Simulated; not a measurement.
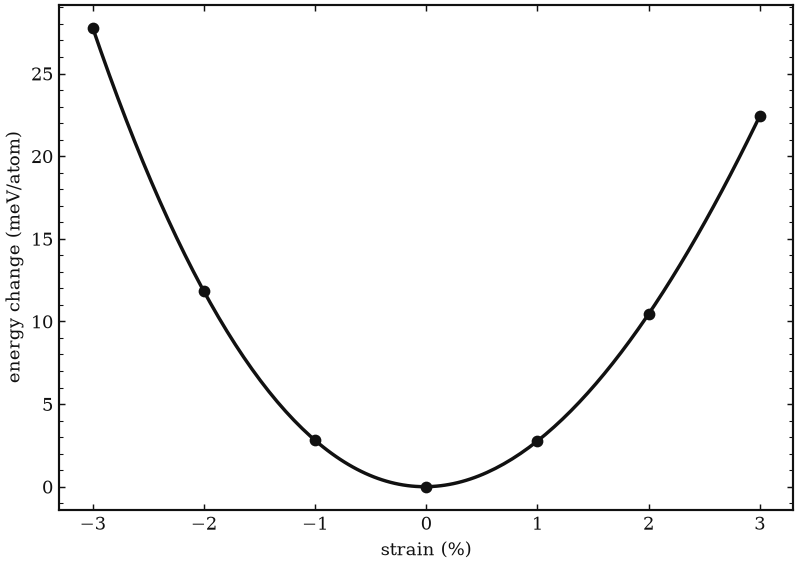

The figure shows the energy change against strain for Ir, space group Fm-3m (No. 225).

Cell as given: a = 2.718 Å, b = 2.718 Å, c = 3.844 Å, α = 90.00°, β = 90.00°, γ = 90.00°; 2 atoms.

How it was computed, with an electronic-structure code: energy, stress and cell of a relaxed crystal along a series of strains, atoms and what the cell freedom names relaxed within the symmetry; plane waves with PAW datasets, Γ-centred k mesh; energies extrapolated to zero smearing. Level: r2SCAN, no spin polarisation.

wave cutoff 500 eV; k mesh 20×20×14; occupations Gaussian; smearing width 0.1 eV; strain kind uniaxial along a; cell freedom lengths b and c free, angles held.

Tabulate the plotted points.

| strain (%) | energy change (meV/atom) |
| --- | --- |
| −3 | 27.78 |
| −2 | 11.83 |
| −1 | 2.81 |
| 0 | 0.00 |
| 1 | 2.76 |
| 2 | 10.44 |
| 3 | 22.42 |

Time and hardware: 7 timed runs behind this (inputs of 2 atoms) needed 27 s to 3.7 min of wall time each (median 3 min), on one thread of Intel Xeon Platinum 8259CL (Skylake/Cascade Lake) or Intel Xeon Platinum 8488C (Sapphire Rapids). The hosts were shared, and the program was a development build.
